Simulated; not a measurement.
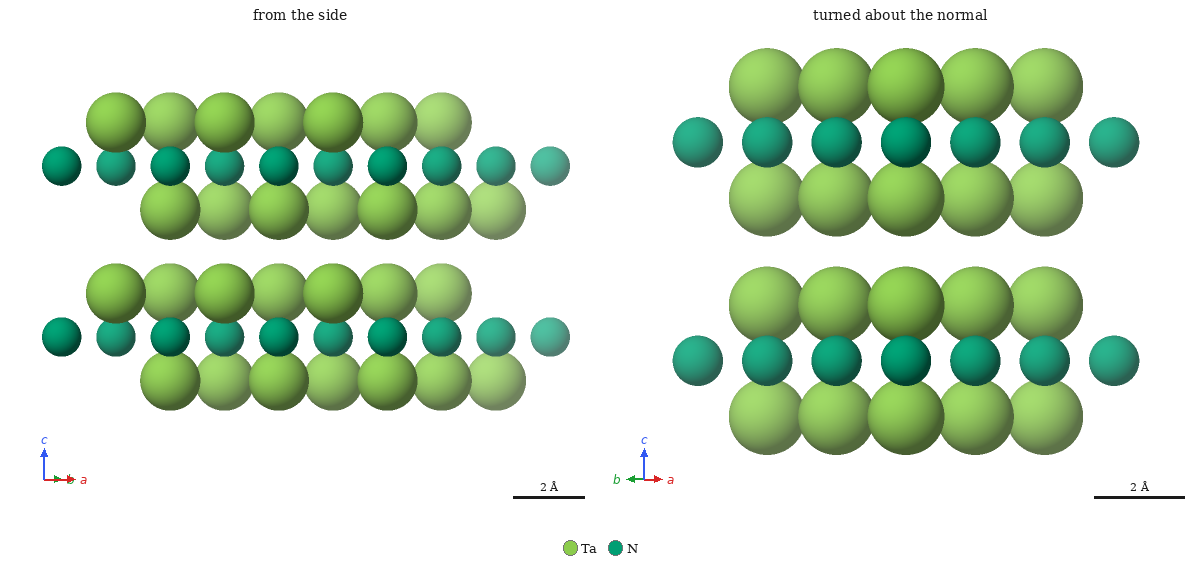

A spheres-only picture of a periodic slab, seen from the side and turned about the normal. The surface normal points up in side views; the vacuum is left out. 3×3 cells are drawn in the plane, with atoms at the edges repeated.

The cell holds 4 Ta, 2 N.

What do the upper and lower surfaces expose?

Answer. The top face ends in Ta, the bottom face in Ta. The two faces are alike.

How thick is it?

Answer. About 7 Å from the lowest to the highest atom.

Give the sequence of planes from the top.

Answer. Six planes: Ta / N / Ta / Ta / N / Ta.

It goes back to a structure listed in the Materials Project. The crystal was then opened or pressed together across a cut. It was run through an electronic-structure code as a DFT input.

Timing: the PBE single point behind this (6 atoms in its input) took 38 s of wall time on 2 threads of Intel Xeon at 2.5 GHz (Skylake/Cascade Lake), with a peak memory of 0.78 GiB. The host was shared, and the program was a development build.
